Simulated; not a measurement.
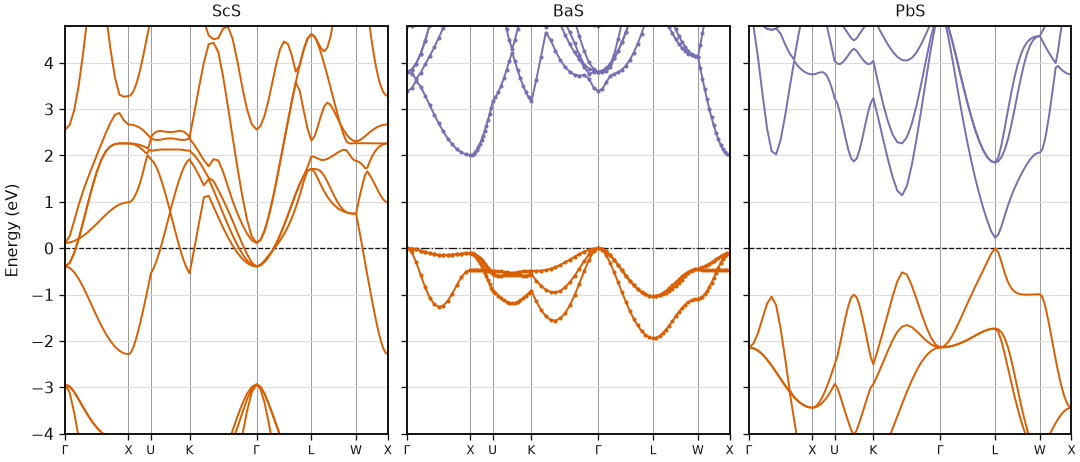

Band structures of three compounds with space group Fm-3m and 2 atoms in the cell that differ in one element, each in its own cell. Zero is the valence-band top, or the Fermi level for a metal. Computed with an electronic-structure code: DFT, LDA, all-electron LAPW, scalar-relativistic, no spin polarisation.

Question: How do the gaps compare?

Answer: Gaps along the path: ScS no gap (a metal), at 17.2 Å³ per atom; BaS 2.01 eV (indirect), at 32.6 Å³ per atom; PbS 0.23 eV (direct), at 26.1 Å³ per atom.

Spin-orbit coupling is left out, which matters for Pb.

Cost: 3 timed runs behind this (inputs of 2 atoms) took 5.2 to 19 s of wall time each, on one thread of various AMD EPYC, Arm Neoverse and Intel Xeon processors. The hosts were shared with other jobs. The program was a development build.
